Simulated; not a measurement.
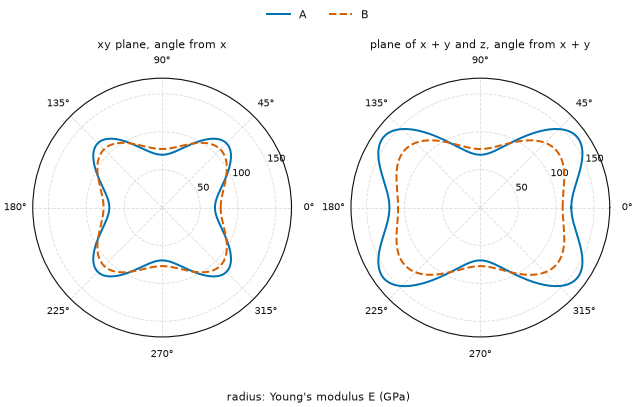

The figure compares two calculations of the directional Young's modulus. The first is for YRh, space group Pm-3m (No. 221).

The given structure:
```yaml
crystal:
  lattice:
    - [3.34164, 0.00000, 0.00000]
    - [0.00000, 3.34164, 0.00000]
    - [0.00000, 0.00000, 3.34164]
  atoms:
    - { symbol: Y, position: [0.50000, 0.50000, 0.50000] }
    - { symbol: Rh, position: [0.00000, 0.00000, 0.00000] }
```

Calculation: elastic stress-strain coefficients at zero temperature from small strains of the given cell, Voigt order xx yy zz yz xz xy, Cartesian axes of the cell vectors; plane waves with PAW datasets, Γ-centred k mesh. Level: PBEsol, no spin polarisation.

```
         setting        value
     wave cutoff       420 eV
          k mesh     12×12×12
     occupations  Fermi–Dirac
  smearing width      0.15 eV
            ions      relaxed
strain amplitude        0.005
```

In the second, the cell is compressed by 6.0 % in volume, to 17.53 Å³/atom.

Question: Which of A and B is the second calculation, and what did the change do?

Answer: A. The bulk modulus rises from 141.8 to 181.6 GPa (+28 %), the shear modulus rises from 37.5 to 41.0 GPa (+9.3 %), the least Young's modulus over all directions falls from 77.2 to 69.6 GPa (−10 %) and the largest rises from 125.5 to 158.0 GPa (+26 %). The shift of the bulk modulus amounts to a pressure derivative K′ = −d ln K/d ln V of 3.98.

For both, limits of the calculation: metal sensitive to the k mesh.

Of two timed runs behind this (PBEsol elastic-constant; inputs of 2 atoms), the shorter took 56 s of wall time and the longer 64 s, on one thread of Arm Neoverse V2. Launch command: `dft run input.yaml --threads 1 --pin off --max-ram 3072MiB --backend cpu --events-out ev --progress --plain --runs-dir out`. The hosts were shared with other jobs. The program was a development build.
